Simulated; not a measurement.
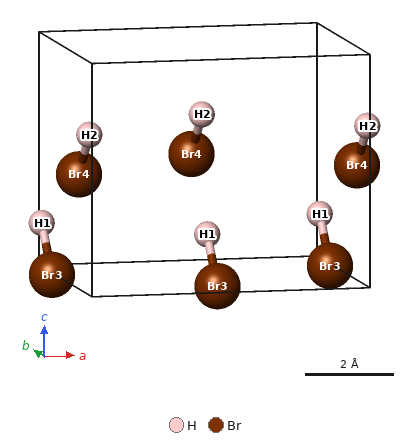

The structure of the first run (ball-and-stick view of the cell 2 times as large as that of the calculation, set on its symmetry axes, seen slightly off an axis; atoms are numbered from 1 in the order of the input). Near neighbours in the crystal (not all of them lie inside the picture): H has 1 Br at 1.49 Å; Br has 1 H at 1.49 Å.

## Mending a geometry relaxation on HBr

System: HBr (Cmc2₁, 4 atoms in the cell).
Method of the first run: DFT, PBE, dispersion d3bj, plane waves, PAW.

The structure derives from an entry of the Crystallography Open Database. Text and figures count atoms from 1; the logs count them from 0 in places.

### Input, the first run
```yaml
crystal:
  lattice:
    - [3.2802278046, -2.6858772308, 0.0]
    - [3.2802278046, 2.6858772308, 0.0]
    - [0.0, 0.0, 5.412761859]
  atoms:
    - { symbol: H, position: [0.9486000181, 0.0513999819, 0.8125023125] }
    - { symbol: H, position: [0.0513999819, 0.9486000181, 0.3125023125] }
    - { symbol: Br, position: [0.754797854, 0.245202146, 0.0084976875] }
    - { symbol: Br, position: [0.245202146, 0.754797854, 0.5084976875] }
basis:
  ecutwfc: 420
kpoints:
  mp_grid: { grid: [6, 6, 4] }
hamiltonian:
  xc: pbe
  dispersion: d3bj
scf:
  occupations: { method: gaussian, width: 0.02 }
  max_iter: many
output:
  forces: true
  eigenvalues: true
  stress: true
relax:
  adjacent_minimum: "off"
  f_tol: 0.01
  max_steps: 30
  cell: { stress_tol: 0.1, fix: [volume] }
```

Launched with:
```bash
dft run input.yaml --threads 1 --pin off --max-ram 2560MiB --backend cpu --events-out ev --progress --plain --runs-dir out
```

Hardware: 1 thread of AMD EPYC (Zen 4), 64 GiB of memory available, shared host.

### Output (the first run)
```
Error: YAML parse error: error: line 20 column 13: invalid u64
  --> <input>:20:13
   |
18 | scf:
19 |   occupations: { method: gaussian, width: 0.02 }
20 |   max_iter: many
   |             ^ invalid u64
21 | output:
22 |   forces: true
   |
```

What should be changed in this input?

The input was spoiled on purpose: a value of the wrong type. The program refused the input: “YAML parse error: error: line 20 column 13: invalid u64 --> <input>:20:13 | 18 | scf: 19 | occupations: { method: gaussian, width: 0.02 } 20 | max_iter: many | ^ invalid u64 21 | output: 22 | forces: true |”

A run of the same system that converges differs from this input as follows (lines with − go, lines with + come):
```diff
-  max_iter: many
```

### Output, shortened to warnings, some set-up lines, iterations and results (the second run)
```
Basis set: ecut = 420 eV, 1849 PW (Γ), exchange–correlation on 60×60×80 points (8 copies of the dense FFT grid, shifted against one another)
Symmetry: 4 space group operations
k-points: 39 of 144 (time reversal used)
Initial density: superposition of atomic densities (neutral atoms: chi_scale 0, normalization atom), corrected by the library's trained network
[...]
SCF iter   1: F=—  HF=-5599.499366 eV  |F-HF|=—  |Δ(HF+E_count)|=         —  Δρ=1.29e-3  dr2=9.14e-4  ethr=1.77e-3  ⟨swp⟩=7.7  Hψ=3511  notcnv=0
SCF iter   2: F=—  HF=-5599.499696 eV  |F-HF|=—  |Δ(HF+E_count)|=   3.30e-4  Δρ=5.98e-4  dr2=1.83e-4  ethr=5.71e-6  ⟨swp⟩=2.6  Hψ=1343  notcnv=0
SCF iter   3: F=—  HF=-5599.499940 eV  |F-HF|=—  |Δ(HF+E_count)|=   2.45e-4  Δρ=1.62e-4  dr2=1.56e-5  ethr=1.14e-6  ⟨swp⟩=2.1  Hψ=823  notcnv=0
SCF iter   4: F=—  HF=-5599.499962 eV  |F-HF|=—  |Δ(HF+E_count)|=   2.13e-5  Δρ=4.86e-5  dr2=1.33e-6  ethr=9.76e-8  ⟨swp⟩=2.4  Hψ=774  notcnv=0
SCF iter   5: F=—  HF=-5599.499963 eV  |F-HF|=—  |Δ(HF+E_count)|=   1.57e-6  Δρ=1.18e-5  dr2=1.51e-7  ethr=8.30e-9  ⟨swp⟩=2.1  Hψ=736  notcnv=0
[... 24 lines ...]
SCF iter   2: F=—  HF=-5599.504675 eV  |F-HF|=—  |Δ(HF+E_count)|=   1.64e-5  Δρ=1.15e-5  dr2=2.61e-8  ethr=1.34e-9  ⟨swp⟩=2.7  Hψ=826  notcnv=0
SCF iter   3: F=—  HF=-5599.504680 eV  |F-HF|=—  |Δ(HF+E_count)|=   4.29e-6  Δρ=3.77e-6  dr2=3.43e-9  ethr=1.63e-10  ⟨swp⟩=2.7  Hψ=800  notcnv=0
SCF iter   4: F=-5599.504680 eV  HF=-5599.504680 eV  |F-HF|=1.08e-9  |Δ(HF+E_count)|=   5.03e-7  Δρ=3.27e-7  dr2=6.56e-11  ethr=1.00e-12  ⟨swp⟩=4.6  Hψ=2383  notcnv=0
SCF 5 converged in 4 iterations: F = -5599.504680 eV  dr2 = 6.56e-11
relax step   5: F+E_penalty+E_count = -5599.50468011 eV  Δ(F+E_penalty+E_count) = +8.255e-6 eV  max|allowed force component| = 3.073e-3 eV/Å  Δτ_max = 0.0000 Å  P = -0.260 …
basis re-selected at this cell: Δ(F+E_penalty+E_count) = +8.255e-6 eV, ΔP = +0.001 GPa vs the last step (what re-selecting the basis moved, of the pressure what is left beyond the Pulay correction that the steps carried, after the strain that the cell walked since its last selection, with what the …
SCF converged after 4 iterations
Free energy (F): -5599.504680 eV
Harris-Foulkes:  -5599.504680 eV  (|F-HF|=1.08e-9)
Internal energy: -5599.504680 eV  (E = F + TS)
E sigma→0 (E₀):  -5599.504680 eV
Fermi energy:    1.539688 eV
--- Per-component energies (eV) ---
  E_band       = -90.442526
  E_kinetic    = 289.781960
  E_local      = -572.642434  (includes V_loc(G=0)·N_el)
  E_nonlocal   = 143.953786
  E_hartree    = 150.106068
  E_xc         = -544.609557
  E_vxc        = -227.195841  (∫ρ·V_xc dr)
  E_paw        = -4494.456768  (= ΣΔE_a)
  E_vpaw       = -24.550034  (= ΣTr[D̂ρ^β])
  E_aug_tail   = -0.002082  (compensation charges beyond the density's cutoff)
  E_ewald      = -571.224575
  E_disp       = -0.411078  (pairwise vdW)
  E_smearing   = -0.000000  (= −TS)
  E_closure    = 0.000000  (closes the sum)
  Σ components = -5599.504680   (vs F -5599.504680, Δ=0.00e0)
--- Forces (eV/Å), atoms counted from 1 ---
  atom   1  H     -0.00000000     0.00307284     0.00269780
  atom   2  H     -0.00000000    -0.00307284     0.00269780
  atom   3  Br    -0.00000000     0.00125849    -0.00269780
  atom   4  Br     0.00000000    -0.00125849    -0.00269780
  max |Σ_I F_I| component: 2.08e-9 eV/Å
--- Stress (GPa, compression-positive) ---
       -0.239975       0.000000       0.000000
        0.000000      -0.266863      -0.000000
        0.000000      -0.000000      -0.272304
  P = ⅓ Tr σ = -0.2597 GPa (-2.597 kbar)
--- Relaxed structure (4 steps of the walk, 4 accepted, 1 SCFs on fresh bases) ---
  F+E_penalty+E_count = -5599.50468011 eV   max|allowed force component| = 3.073e-3 eV/Å   (the final SCF, on the basis selected at the relaxed cell)
  cell:  # Å, volume = 95.3760 Å³
    - [3.288553071984566, -2.6874836724680247, -3.252158425958164e-19]
    - [3.288553071984566, 2.6874836724680247, -3.252158425958263e-19]
    - [-5.366444081342903e-19, -1.0039198837396715e-32, 5.395831682248504]
  atoms:
    - { symbol: H, position: [0.9486519744586864, 0.05134802554131357, 0.8132729626816758] }
[...]
```

### The two runs side by side

```csv
quantity,the first run,the second run
outcome,refused,converged
free energy per atom (eV),–,−1399.8762
gap on the mesh (eV),–,4.76
pressure (GPa),–,−0.26
volume per atom (Å³),–,23.84
largest force (eV/Å),–,0.004
SCF iterations,–,24
irreducible k-points,–,39
```
